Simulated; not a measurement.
**Phonon calculation, with input and output: GaN**

GaN (F-43m, 2 atoms in the cell), computed with DFT PBE, scalar-relativistic, plane waves, PAW, no spin polarisation.

The structure derives from a Materials Project entry. It belongs to a series of runs on one base structure; here: zone-centre phonons at 50 GPa. Figures and captions count atoms from 1; the log counts them from 0 in places.

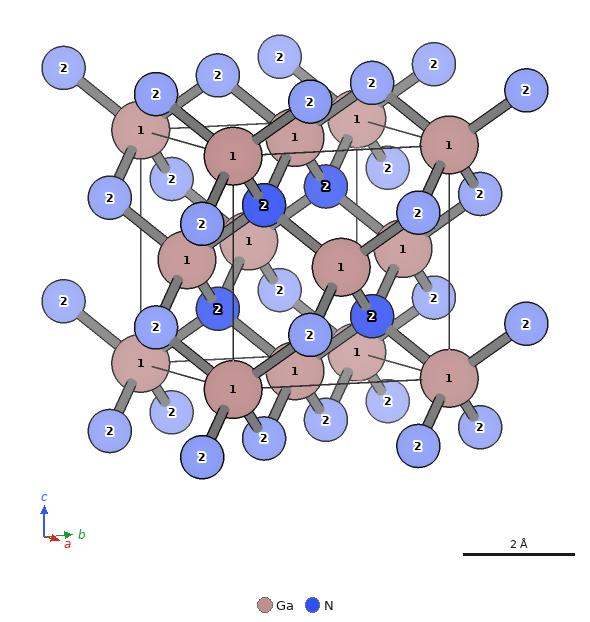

Figure 1. The input geometry (ball-and-stick view of the cell 4 times as large as that of the calculation, set on its symmetry axes, seen slightly off an axis; neighbours outside the cell are drawn fainter; atoms are numbered from 1 in the order of the input). Near neighbours in the crystal (not all of them lie inside the picture): Ga has 4 N at 1.85 Å; N has 4 Ga at 1.85 Å.

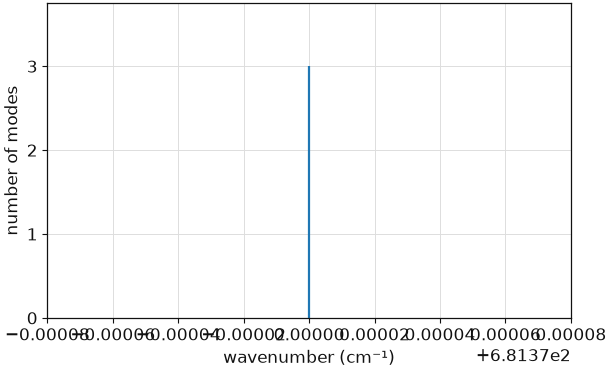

Figure 2. Optical phonons at the zone centre (no LO–TO term); neighbouring modes closer than 3 cm⁻¹ are counted in one stick. 3 modes from 681 to 681 cm⁻¹, none imaginary.

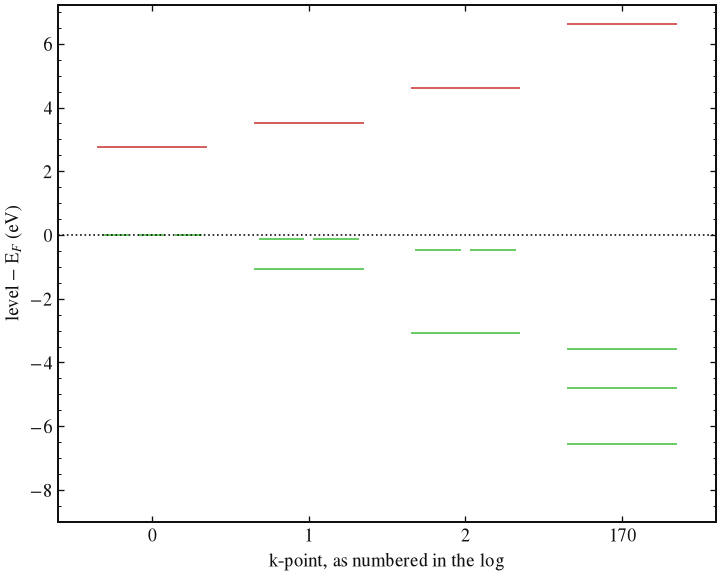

Figure 3. Kohn–Sham levels near the Fermi level (dotted) at the few k-points that the log prints; levels within 0.02 eV of each other stand side by side. Among these points the highest filled and lowest empty levels are 2.76 eV apart, which is the gap on the mesh.

The input that produced these results follows, with the program's output.

**Input**
```yaml
crystal:
  lattice:
    - [0.0, 2.1337262898, 2.1337262898]
    - [2.1337262898, 0.0, 2.1337262898]
    - [2.1337262898, 2.1337262898, 0.0]
  atoms:
    - { symbol: Ga, position: [0.0, 0.0, 0.0] }
    - { symbol: "N", position: [0.75, 0.75, 0.75] }
basis:
  ecutwfc: 420
kpoints:
  mp_grid: { grid: [10, 10, 10] }
hamiltonian:
  xc: pbe
scf:
  occupations: { method: fixed }
output:
  eigenvalues: true
phonons:
  method: dfpt
  dielectric: true
  rigid_motions: translations
  eigenvectors: true
```

Launched with:
```bash
dft run input.yaml --threads 1 --pin off --max-ram 3072MiB --backend cpu --events-out ev --progress --plain --runs-dir out
```

**Log**
```
Engine: dft, aarch64-unknown-linux-gnu
Pseudopotentials: kind: paw
Pseudopotential: Ga, paw, valence charge 13, recommended cutoff 420 eV (normal), Ga.paw
Pseudopotential: N, paw, valence charge 5, recommended cutoff 420 eV (normal), N.paw
Functional definition: PBE
  parameter kappa = 0.804
  parameter beta = 0.06672455060314922
  exchange = pbe_x(kappa = kappa, mu = beta*pi^2/3)
  correlation = pbe_c(beta = beta)
Crystal: 2 atoms, lattice volume = 19.429 Å³
Basis set: ecut = 420 eV, 339 PW (Γ), exchange–correlation on 48×48×48 points (8 copies of the dense FFT grid, shifted against one another)
Bands: 13, of which v1, the nominal top of the filled ones, is band 9 counted from 1 (8 counted from 0)
Symmetry: 24 space group operations
k-points: 171 of 1000 (irreducible under 4 space group operations, time reversal used)
Non-local potential: Ga, projectors of the file, l = 0: 2, l = 1: 2, l = 2: 3, l = 3: 1
Non-local potential: N, projectors of the file, l = 0: 2, l = 1: 2, l = 2: 1
PAW form: soft (Blöchl's): semilocal exchange-correlation on the pseudo side does not see the compensation charge
PAW one-centre angular grid: Ga, 590 points (default); XC on 64 Gauss nodes
PAW one-centre angular grid: N, 110 points (default); XC on 64 Gauss nodes
Initial density: superposition of atomic densities (neutral atoms: chi_scale 0, normalization atom), corrected by the library's trained network
Initial wavefunctions: pseudopotential atomic-orbital guess
Functional: x = pbe(κ = 0.804, μ = 0.2195149727645171), c = pbe(β = 0.06672455060314922)
SCF iter   1: F=—  HF=-4167.368502 eV  |F-HF|=—  |Δ(HF+E_count)|=         —  Δρ=1.24e-3  dr2=1.96e-4  ethr=1.77e-3  ⟨swp⟩=4.7  Hψ=10698  notcnv=0  defer=269
preconditioner: auto → none  [insulator: Δε(μ)=2.758 eV  Ē_g=20.119 eV  n_scr=8 (ndim 8)  ℏωp=35.7 eV  f_vac=0.000  ε∞_Penn≈4.2]
SCF iter   2: F=—  HF=-4167.368655 eV  |F-HF|=—  |Δ(HF+E_count)|=   1.53e-4  Δρ=5.96e-4  dr2=3.41e-5  ethr=1.09e-6  ⟨swp⟩=2.0  Hψ=5501  notcnv=0  defer=340
SCF iter   3: F=—  HF=-4167.368703 eV  |F-HF|=—  |Δ(HF+E_count)|=   4.81e-5  Δρ=2.56e-4  dr2=7.21e-6  ethr=1.90e-7  ⟨swp⟩=2.9  Hψ=3931  notcnv=0  defer=101
SCF iter   4: F=—  HF=-4167.368719 eV  |F-HF|=—  |Δ(HF+E_count)|=   1.59e-5  Δρ=3.17e-5  dr2=7.70e-8  ethr=4.00e-8  ⟨swp⟩=2.2  Hψ=3724  notcnv=0
SCF iter   5: F=—  HF=-4167.368721 eV  |F-HF|=—  |Δ(HF+E_count)|=   2.57e-6  Δρ=1.79e-5  dr2=4.46e-8  ethr=4.28e-10  ⟨swp⟩=2.0  Hψ=3763  notcnv=0
SCF iter   6: F=—  HF=-4167.368721 eV  |F-HF|=—  |Δ(HF+E_count)|=   2.32e-8  Δρ=4.38e-6  dr2=2.33e-9  ethr=2.48e-10  ⟨swp⟩=2.0  Hψ=3242  notcnv=0
SCF iter   7: F=-4167.368721 eV  HF=-4167.368721 eV  |F-HF|=4.73e-11  |Δ(HF+E_count)|=   2.25e-9  Δρ=8.41e-7  dr2=8.48e-11  ethr=1.00e-12  ⟨swp⟩=5.1  Hψ=13426  notcnv=0
SCF 1 converged in 7 iterations: F = -4167.368721 eV  dr2 = 8.48e-11
  greatest PAW one-centre occupation: 0.996 electrons in one spin orbital (limit 2), on the Ga atom at site 0 (counted from 0), in its partial waves of l = 2
NSCF: frozen V_eff on 2 k-points
DFPT response loops at Γ: preconditioner auto → none (the input reference at scf.mixing.eps_inf says where Resta's filter doesn't serve); β = 0.50; Broyden in place of MSR1
── the response to a field inside a basis, on 10×10×10 k-points: an SCF that follows is theirs, and a resumed run solves both again ──
Bands: 10, of which v1, the nominal top of the filled ones, is band 9 counted from 1 (8 counted from 0)
k-points: 110 of 1000 (irreducible under 6 space group operations, time reversal used)
Initial density: handed on by an earlier stage of this run
Initial wavefunctions: pseudopotential atomic-orbital guess (no wavefunctions were taken with the density)
Eigensolver: Dense (110 Hₖ)
SCF iter   1: F=—  HF=-4167.372478 eV  |F-HF|=—  |Δ(HF+E_count)|=         —  Δρ=7.15e-4  dr2=2.14e-5  ethr=1.00e-1
preconditioner: auto → none  [insulator: Δε(μ)=3.031 eV  Ē_g=16.266 eV  n_scr=8 (ndim 8)  ℏωp=35.7 eV  f_vac=0.000  ε∞_Penn≈5.8]
SCF iter   2: F=—  HF=-4167.372491 eV  |F-HF|=—  |Δ(HF+E_count)|=   1.37e-5  Δρ=4.23e-4  dr2=1.07e-5  ethr=1.19e-7
SCF iter   3: F=—  HF=-4167.372500 eV  |F-HF|=—  |Δ(HF+E_count)|=   8.34e-6  Δρ=1.43e-4  dr2=3.24e-6  ethr=5.95e-8
SCF iter   4: F=-4167.372498 eV  HF=-4167.372498 eV  |F-HF|=6.40e-9  |Δ(HF+E_count)|=   1.90e-6  Δρ=1.99e-5  dr2=3.11e-8  ethr=1.80e-8
SCF 1 converged in 4 iterations: F = -4167.372498 eV  dr2 = 3.11e-8
  greatest PAW one-centre occupation: 0.995 electrons in one spin orbital (limit 2), on the Ga atom at site 0 (counted from 0), in its partial waves of l = 2
DFPT response loops at Γ: mixed as the last ones told, above
SCF converged after 7 iterations
Free energy (F): -4167.368721 eV
Harris-Foulkes:  -4167.368721 eV  (|F-HF|=4.73e-11)
Internal energy: -4167.368721 eV  (E = F + TS)
E sigma→0 (E₀):  -4167.368721 eV
Fermi energy:    12.380375 eV
--- Per-component energies (eV) ---
  E_band       = 36.773251
  E_kinetic    = 254.644413
  E_local      = -1818.847385  (includes V_loc(G=0)·N_el)
  E_nonlocal   = 474.919667
  E_hartree    = 849.537172
  E_xc         = -131.561752
  E_vxc        = -137.781434  (∫ρ·V_xc dr)
  E_paw        = -2119.517028  (= ΣΔE_a)
  E_vpaw       = -435.236189  (= ΣTr[D̂ρ^β])
  E_aug_tail   = 0.000016  (compensation charges beyond the density's cutoff)
  E_ewald      = -1676.543824
  E_smearing   = -0.000000  (= −TS)
  E_closure    = 0.000000  (closes the sum)
  Σ components = -4167.368721   (vs F -4167.368721, Δ=0.00e0)
--- Band table (eV; the first three rows and the last of 171) ---
  k-point 0: bands = ["-5.1003", "-1.3994", "-1.3994", "-1.3994", "-0.8790", "-0.8790", "12.3804", "12.3804", "12.3804", "15.1366", "23.7332", "23.7332", "23.7332"]
  k-point 1: bands = ["-4.9551", "-1.3782", "-1.3782", "-1.3707", "-0.8816", "-0.8816", "11.3116", "12.2475", "12.2475", "15.8945", "23.2278", "23.9310", "23.9310"]
  k-point 2: bands = ["-4.5706", "-1.3285", "-1.3285", "-1.2324", "-0.8808", "-0.8808", "9.2929", "11.9242", "11.9242", "17.0066", "22.3973", "24.2156", "24.2156"]
  k-point 170: bands = ["-3.4058", "-1.2084", "-1.1115", "-0.8930", "-0.8642", "1.1870", "5.8071", "7.5869", "8.7925", "19.0112", "22.0121", "23.4519", "25.1158"]
--- Phonons (Γ-DFPT): 2 representative perturbations + reference, on 171 of 1000 k-points (Σ response iterations 6) ---
  k mesh reduced under 4 symmetry operations, with k and −k counted as one. Each operation leaves every solved perturbation unchanged. A smaller set is not considered because the run solves the response to a homogeneous field
  ASR residual: 5.819e-4 → 0.000e0 eV/Å²; symmetrization residual: 3.231e-7 eV/Å²
  ASR residual per site (eV/Å²): 9.59e-5 5.82e-4
  Γ frequencies (cm⁻¹): 0.00 0.00 0.00 681.37 681.37 681.37
  ε∞ (high-frequency dielectric tensor):
        5.244332     0.000000     0.000000
        0.000000     5.244332     0.000000
        0.000000     0.000000     5.244332
  ε⁰ (static dielectric tensor: ions relaxed, cell fixed):
        8.378147     0.000000    -0.000000
        0.000000     8.378147    -0.000000
       -0.000000    -0.000000     8.378147
  ε⁰ − ε∞ (ionic part):
        3.133815     0.000000    -0.000000
        0.000000     3.133815    -0.000000
       -0.000000    -0.000000     3.133815
  softest optical mode at Γ: 681.37 cm⁻¹; the repairs (sum rule, projections) moved no ω² at Γ by more than (3.37 cm⁻¹)²
  Born effective charges Z* (e; rows j = field, columns β = displacement):
    site 0:
         2.58853    0.00000   -0.00000
        -0.00000    2.58853    0.00000
        -0.00000    0.00000    2.58853
    site 1:
        -2.58853   -0.00000    0.00000
         0.00000   -2.58853   -0.00000
         0.00000   -0.00000   -2.58853
  Z* charge neutrality: 6.667e-4 e pre-enforcement
  solved inside a basis spanned on kpoints, on 10×10×10 k-points, its susceptibility summed on 14×14×14: ε∞ is read to err by 1.3e-2, Z* by 1.4e-2 e (field_mesh: kpoints solves on kpoints); Z* is corrected for what the basis lacks
  optical modes at Γ without the LO–TO term, one row a degenerate level:
      ω (cm⁻¹)  modes    IR ((D/Å)²/amu)
        681.37      3            39.7602
  optical modes at Γ + LO–TO along q̂ = [1.0000, 0.0000, 0.0000]:
      ω (cm⁻¹)  modes    IR ((D/Å)²/amu)
        681.37      2            26.5068
        861.22      1            13.2534
  optical modes at Γ + LO–TO along q̂ = [0.0000, 1.0000, 0.0000]:
      ω (cm⁻¹)  modes    IR ((D/Å)²/amu)
        681.37      2            26.5068
        861.22      1            13.2534
  optical modes at Γ + LO–TO along q̂ = [0.0000, 0.0000, 1.0000]:
      ω (cm⁻¹)  modes    IR ((D/Å)²/amu)
        681.37      2            26.5068
        861.22      1            13.2534
```

**File optical_modes.tsv**
```
# format = dft-optical-modes/1
# cell_volume_ang3 = 1.942880638195445e1
# eps_inf = 5.244332004161678e0 1.3877787807814457e-17 1.2721305490496585e-17 1.3877787807814457e-17 5.244332004161678e0 5.088522196198634e-17 1.2721305490496585e-17 5.088522196198634e-17 5.244332004161678e0
# One row of degenerate optical modes each, rigid motions of the cell and of its bodies left out; wavenumber_inv_cm is that of the modes' mean omega^2, negative where that is. nan stands for what is not given.
# A row whose q is 0 0 0 is without the LO-TO term; the others hold that term of the approach to the zone centre along q, a Cartesian unit vector.
# oscillator_strength: the sum of Re conj(p) p^T over the row's modes, p that of Z* e/sqrt(mass) over the atoms, about the cell's centre of mass, e the mode's unit eigenvector; ir_intensity: its trace, 23.0708 in its unit to 1 in that of the other. The rows at q 0 0 0 hold the undamped dielectric function at nu cm^-1, of a cell of V A^3: eps_inf + (4.92064e7/V) sum oscillator_strength/(nu_row |nu_row| - nu^2). That is of the vibrations: a cell of net charge Q e and mass M amu holds -(4.92064e7/V) Q^2/(M nu^2) besides, of its free fall, and where the turns of a body are left out the sum lacks their strength.
# q_x	q_y	q_z	wavenumber_inv_cm	degeneracy	ir_intensity[(D/angstrom)^2/amu]	oscillator_strength_xx[e^2/amu]	oscillator_strength_xy[e^2/amu]	oscillator_strength_xz[e^2/amu]	oscillator_strength_yy[e^2/amu]	oscillator_strength_yz[e^2/amu]	oscillator_strength_zz[e^2/amu]
0e0	0e0	0e0	6.81371052160269e2	3	3.9760192349850776e1	5.744669243438805e-1	2.4379502438245134e-18	-2.6740224032695746e-18	5.744669243438814e-1	-4.440892098500626e-16	5.744669243438809e-1
1e0	0e0	0e0	6.813710521602687e2	2	2.650679489990051e1	1.0659777038972311e-34	7.570569414219743e-18	-1.9807503735150387e-18	5.744669243438809e-1	0e0	5.744669243438805e-1
1e0	0e0	0e0	8.612169731855698e2	1	1.325339744995025e1	5.744669243438805e-1	-5.132619170395237e-18	-6.932720297545281e-19	4.5857782984454466e-35	6.194092574226051e-36	8.366471364542074e-37
0e0	1e0	0e0	6.813710521602688e2	2	2.65067948999005e1	5.744669243438805e-1	-5.132619170395237e-18	-2.6740224032695672e-18	4.5857782984454466e-35	1.0432347443388328e-30	5.744669243438805e-1
0e0	1e0	0e0	8.6121697318557e2	1	1.3253397449950267e1	9.97681830350447e-35	7.570569414219747e-18	4.126485533241033e-34	5.744669243438812e-1	3.1312432697307397e-17	1.7067448096219513e-33
0e0	0e0	1e0	6.81371052160269e2	2	2.650679489990051e1	5.744669243438805e-1	2.4379502438245045e-18	-6.932720297545313e-19	5.74466924343881e-1	-2.4010008022183127e-16	1.0035134610139562e-31
0e0	0e0	1e0	8.612169731855698e2	1	1.325339744995025e1	6.829587354678398e-36	-4.960099385282873e-34	-1.9807503735150368e-18	3.6023532073325477e-32	1.438552316537929e-16	5.744669243438805e-1
```

**Summary**

| quantity | value |
| --- | --- |
| outcome | converged |
| space group (tolerance 0.01 Å) | F-43m (216) |
| electrons treated | 18 |
| free energy | −4167.3687 eV |
| Fermi energy | 12.380 eV |
| gap on the k-point mesh | 2.76 eV |
| ε∞ (xx, yy, zz) | 5.24, 5.24, 5.24 |
| Born charges (mean of the diagonal) | Ga1 (2.59 e); N2 (−2.59 e) |
| hardware | 1 thread of Arm Neoverse V1, 24 GiB of memory available, shared host |
| wall time | 58 s |
| peak memory | 0.52 GiB |
